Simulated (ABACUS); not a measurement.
## Electronic-structure run, with input and output: CuCl (part 1 of 2)

System: CuCl (P6₃mc, 4 atoms in the cell).
Method: Kohn-Sham DFT of a periodic cell, PBEsol, PseudoDojo NC SR 0.4 PBEsol stringent, no spin polarisation (ABACUS 3.10.1).

The structure derives from an entry of the Crystallography Open Database. It belongs to a series of runs on one base structure; here: bands on the converged density.

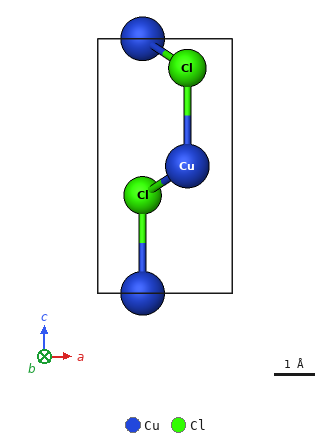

Fig. 1: The structure (ball-and-stick view of the cell of the calculation, along the b axis). An atom can appear more than once, as a periodic image. Near neighbours in the periodic cell (some may lie outside the picture): Cu has 4 Cl at 2.38 to 2.47 Å; Cl has 4 Cu at 2.38 to 2.47 Å.

Input file
```
INPUT_PARAMETERS
suffix              CuCl
calculation         nscf
basis_type          pw
pseudo_dir          ./
symmetry            -1
dft_functional      pbesol
ecutwfc             105.0
pseudo_rcut         7
nspin               1
nbands              38
ks_solver           dav
smearing_method     fd
smearing_sigma      0.00367493
scf_thr             1e-08
scf_nmax            100
mixing_type         broyden
mixing_beta         0.7
init_chg            file
pw_diag_thr         1e-07
out_band            1
kpar                4
```

File STRU
```
ATOMIC_SPECIES
Cu 63.5460 Cu.upf
Cl 35.4500 Cl.upf

LATTICE_CONSTANT
1.8897261246

LATTICE_VECTORS
3.9100000000 0.0000000000 0.0000000000
-1.9550000000 3.3861593288 0.0000000000
0.0000000000 0.0000000000 6.4200000000

ATOMIC_POSITIONS
Direct

Cu
0.0
2
0.6666666667 0.3333333333 0.5000000000 1 1 1
0.3333333333 0.6666666667 0.0000000000 1 1 1

Cl
0.0
2
0.6666666667 0.3333333333 0.8850000000 1 1 1
0.3333333333 0.6666666667 0.3850000000 1 1 1
```

File KPT
```
K_POINTS
12
Line
0.00000000 0.00000000 0.00000000 10 // G
0.50000000 0.00000000 0.00000000 10 // M
0.33333333 0.33333333 0.00000000 10 // K
0.00000000 0.00000000 0.00000000 10 // G
0.00000000 0.00000000 0.50000000 10 // A
0.50000000 0.00000000 0.50000000 10 // L
0.33333333 0.33333333 0.50000000 10 // H
0.00000000 0.00000000 0.50000000 1 // A
0.50000000 0.00000000 0.50000000 10 // L
0.50000000 0.00000000 0.00000000 1 // M
0.33333333 0.33333333 0.00000000 10 // K
0.33333333 0.33333333 0.50000000 1 // H
```

Machine: 4 threads of Intel Xeon (Sapphire Rapids), 32 GiB of memory available, shared host.

Launch command:
```bash
OMP_NUM_THREADS=1 mpirun -np 4 abacus > log
```

Log
```
ABACUS v3.10.1

               Atomic-orbital Based Ab-initio Computation at UStc

 ------------------------------------------------------------------------------------

 READING GENERAL INFORMATION
                           global_out_dir = OUT.CuCl/
                           global_in_card = INPUT
                               pseudo_dir = ./
                              orbital_dir =
                                    DSIZE = 4
                                    GSIZE = 1

 READING UNITCELL INFORMATION
                                    ntype = 2
                  lattice constant (Bohr) = 1.88973
              lattice constant (Angstrom) = 1

 READING ATOM TYPE 1
                               atom label = Cu
                      L=0, number of zeta = 1
                      L=1, number of zeta = 1
                      L=2, number of zeta = 1
             number of atom for this type = 2

 READING ATOM TYPE 2
                               atom label = Cl
                      L=0, number of zeta = 1
                      L=1, number of zeta = 1
                      L=2, number of zeta = 1
             number of atom for this type = 2

                        TOTAL ATOM NUMBER = 4
DIRECT COORDINATES
    atom                   x                   y                   z     mag                  vx                  vy                  vz
taud_Cu1            0.6666666667        0.3333333333        0.5000000000  0.0000        0.0000000000        0.0000000000        0.0000000000
taud_Cu2            0.3333333333        0.6666666667        0.0000000000  0.0000        0.0000000000        0.0000000000        0.0000000000
taud_Cl1            0.6666666667        0.3333333333        0.8850000000  0.0000        0.0000000000        0.0000000000        0.0000000000
taud_Cl2            0.3333333333        0.6666666667        0.3850000000  0.0000        0.0000000000        0.0000000000        0.0000000000

                          Volume (Bohr^3) = 573.609
                             Volume (A^3) = 84.9999

 Lattice vectors: (Cartesian coordinate: in unit of a_0)
                +3.91                  +0                  +0
               -1.955            +3.38616                  +0
                   +0                  +0               +6.42
 Reciprocal vectors: (Cartesian coordinate: in unit of 2 pi/a_0)
            +0.255754            +0.14766                  -0
                   -0            +0.29532                  -0
                   +0                  -0           +0.155763
 The esolver type has been set to : ksdft_pw

                PAO radial cut off (Bohr) = 7

 Read in pseudopotential file is Cu.upf
                     pseudopotential type = NC
          exchange-correlation functional = PBESOL
                 nonlocal core correction = 1
                        valence electrons = 19
                                     lmax = 2
                           number of zeta = 4
                     number of projectors = 6
                           L of projector = 0
                           L of projector = 0
                           L of projector = 1
                           L of projector = 1
                           L of projector = 2
                           L of projector = 2
                PAO radial cut off (Bohr) = 7

 Read in pseudopotential file is Cl.upf
                     pseudopotential type = NC
          exchange-correlation functional = PBESOL
                 nonlocal core correction = 1
                        valence electrons = 7
                                     lmax = 2
                           number of zeta = 2
                     number of projectors = 6
                           L of projector = 0
                           L of projector = 0
                           L of projector = 1
                           L of projector = 1
                           L of projector = 2
                           L of projector = 2
     initial pseudo atomic orbital number = 28

 SETUP THE ELECTRONS NUMBER
            electron number of element Cu = 19
      total electron number of element Cu = 38
            electron number of element Cl = 7
      total electron number of element Cl = 14
            AUTOSET number of electrons:  = 52
                           occupied bands = 26
                                   NBANDS = 38
                                   NLOCAL = 36

%%%%%%%%%%%%%%%%%%%%%%%%%%%%%%%%%%%%%%%%%%%%%%%%%%%%%%%%%%%%%%%%%%%%%%%%%%%%%%%%%%%%%%%%%%%%%%%%%%%%%%%%%%
 Warning: the number of valence electrons in pseudopotential > 11 for Cu: [Ar] 3d10 4s1
 Pseudopotentials with additional electrons can yield (more) accurate outcomes, but may be less efficient.
 If you're confident that your chosen pseudopotential is appropriate, you can safely ignore this warning.
%%%%%%%%%%%%%%%%%%%%%%%%%%%%%%%%%%%%%%%%%%%%%%%%%%%%%%%%%%%%%%%%%%%%%%%%%%%%%%%%%%%%%%%%%%%%%%%%%%%%%%%%%%

 SETUP THE PLANE WAVE BASIS
 energy cutoff for charge/potential (unit:Ry) = 420
            fft grid for charge/potential = [ 50, 50, 80 ]
                        fft grid division = [ 1, 1, 1 ]
        big fft grid for charge/potential = [ 50, 50, 80 ]
                                     nbxx = 200000
                                     nrxx = 200000

 SETUP PLANE WAVES FOR CHARGE/POTENTIAL
                    number of plane waves = 83395
                         number of sticks = 1573

 PARALLEL PW FOR CHARGE/POTENTIAL
     PROC   COLUMNS(POT)             PW
        1           1573          83395
 --------------- sum -------------------
        1           1573          83395
                            number of |g| = 3665
                                  max |g| = 37.9897
                                  min |g| = 0

----------- Double Check Mixing Parameters Begin ------------
mixing_type: broyden
mixing_beta: 0.7
mixing_gg0: 1
mixing_gg0_min: 0.1
mixing_ndim: 8
----------- Double Check Mixing Parameters End ------------

 SETUP K-POINTS
                                    nspin = 1
                                   nkstot = 93
K-POINTS DIRECT COORDINATES
 KPOINTS    DIRECT_X    DIRECT_Y    DIRECT_Z  WEIGHT
       1  0.00000000  0.00000000  0.00000000  1.0000
       2  0.05000000  0.00000000  0.00000000  1.0000
       3  0.10000000  0.00000000  0.00000000  1.0000
       4  0.15000000  0.00000000  0.00000000  1.0000
       5  0.20000000  0.00000000  0.00000000  1.0000
       6  0.25000000  0.00000000  0.00000000  1.0000
       7  0.30000000  0.00000000  0.00000000  1.0000
       8  0.35000000  0.00000000  0.00000000  1.0000
       9  0.40000000  0.00000000  0.00000000  1.0000
      10  0.45000000  0.00000000  0.00000000  1.0000
      11  0.50000000  0.00000000  0.00000000  1.0000
      12  0.48333333  0.03333333  0.00000000  1.0000
      13  0.46666667  0.06666667  0.00000000  1.0000
      14  0.45000000  0.10000000  0.00000000  1.0000
      15  0.43333333  0.13333333  0.00000000  1.0000
      16  0.41666666  0.16666666  0.00000000  1.0000
      17  0.40000000  0.20000000  0.00000000  1.0000
      18  0.38333333  0.23333333  0.00000000  1.0000
      19  0.36666666  0.26666666  0.00000000  1.0000
      20  0.35000000  0.30000000  0.00000000  1.0000
      21  0.33333333  0.33333333  0.00000000  1.0000
      22  0.30000000  0.30000000  0.00000000  1.0000
      23  0.26666666  0.26666666  0.00000000  1.0000
      24  0.23333333  0.23333333  0.00000000  1.0000
      25  0.20000000  0.20000000  0.00000000  1.0000
      26  0.16666666  0.16666666  0.00000000  1.0000
      27  0.13333333  0.13333333  0.00000000  1.0000
      28  0.10000000  0.10000000  0.00000000  1.0000
      29  0.06666667  0.06666667  0.00000000  1.0000
      30  0.03333333  0.03333333  0.00000000  1.0000
[... 63 further k points ...]

           k-point number in this process = 24
       minimum distributed K point number = 23

[... K-POINTS CARTESIAN COORDINATES: 24 rows ...]

[... K-POINTS DIRECT COORDINATES: 24 rows ...]

 SETUP PLANE WAVES FOR WAVE FUNCTIONS
     energy cutoff for wavefunc (unit:Ry) = 105
              fft grid for wave functions = [ 50, 50, 80 ]
                    number of plane waves = 12287
                         number of sticks = 439

 PARALLEL PW FOR WAVE FUNCTIONS
     PROC   COLUMNS(POT)             PW
        1            439          12287
 --------------- sum -------------------
        1            439          12287

 SETUP NONLOCAL PSEUDOPOTENTIALS IN PLANE WAVE BASIS
 Cu non-local projectors:
 projector 1 L=0
 projector 2 L=0
 projector 3 L=1
 projector 4 L=1
 projector 5 L=2
 projector 6 L=2
 Cl non-local projectors:
 projector 1 L=0
 projector 2 L=0
 projector 3 L=1
 projector 4 L=1
 projector 5 L=2
 projector 6 L=2
      TOTAL NUMBER OF NONLOCAL PROJECTORS = 72

 Init Non-Local PseudoPotential table :
 Init Non-Local-Pseudopotential done.

                                     npwx = 10452

 Make real space PAO into reciprocal space.
       max mesh points in Pseudopotential = 701
     dq(describe PAO in reciprocal space) = 0.01
                                    max q = 1234

 number of pseudo atomic orbitals for Cu is 4
WARNING: norm of atomic wavefunction # 3 of atomic type Cu is 0.999944, renormalized
WARNING: norm of atomic wavefunction # 4 of atomic type Cu is 0.996041, renormalized

 number of pseudo atomic orbitals for Cl is 2
WARNING: norm of atomic wavefunction # 2 of atomic type Cl is 0.999908, renormalized

 -------------------------------------------
 NONSELF-CONSISTENT
 -------------------------------------------
                                 init_chg = file
 try to read charge from file
 Read in the charge density: OUT.CuCl//CuCl-CHARGE-DENSITY.restart

 PW ALGORITHM --------------- ION=   1  ELEC=   1--------------------------------

 k(1/93) Iter steps (avg)=17 threshold=1e-07
 k(2/93) Iter steps (avg)=22 threshold=1e-07
 k(3/93) Iter steps (avg)=24 threshold=1e-07

 k(4/93) Iter steps (avg)=22 threshold=1e-07

 k(5/93) Iter steps (avg)=24 threshold=1e-07

 k(6/93) Iter steps (avg)=23 threshold=1e-07

 k(7/93) Iter steps (avg)=22 threshold=1e-07
 k(8/93) Iter steps (avg)=17 threshold=1e-07
 k(9/93) Iter steps (avg)=18 threshold=1e-07

 k(10/93) Iter steps (avg)=19 threshold=1e-07
 k(11/93) Iter steps (avg)=22 threshold=1e-07
 k(12/93) Iter steps (avg)=23 threshold=1e-07
 k(13/93) Iter steps (avg)=21 threshold=1e-07
 k(14/93) Iter steps (avg)=20 threshold=1e-07
 k(15/93) Iter steps (avg)=20 threshold=1e-07
 k(16/93) Iter steps (avg)=19 threshold=1e-07
 k(17/93) Iter steps (avg)=19 threshold=1e-07
 k(18/93) Iter steps (avg)=20 threshold=1e-07
 k(19/93) Iter steps (avg)=19 threshold=1e-07
 k(20/93) Iter steps (avg)=19 threshold=1e-07

 k(21/93) Iter steps (avg)=18 threshold=1e-07
 k(22/93) Iter steps (avg)=18 threshold=1e-07
 k(23/93) Iter steps (avg)=19 threshold=1e-07
 k(24/93) Iter steps (avg)=16 threshold=1e-07
[... levels at 24 k points of this process ...]

 Density error is 0.00000000000
                          Error Threshold = 1.00000000000e-07
----------------------------------------------------------
     Energy           Rydberg                 eV
```

Cost: the ABACUS run behind this (4 atoms in its input, one SCF iteration) needed 49 s (wall time) on 4 MPI ranks of Intel Xeon Platinum 8488C (Sapphire Rapids). The machine was shared with other jobs, which can slow a run.
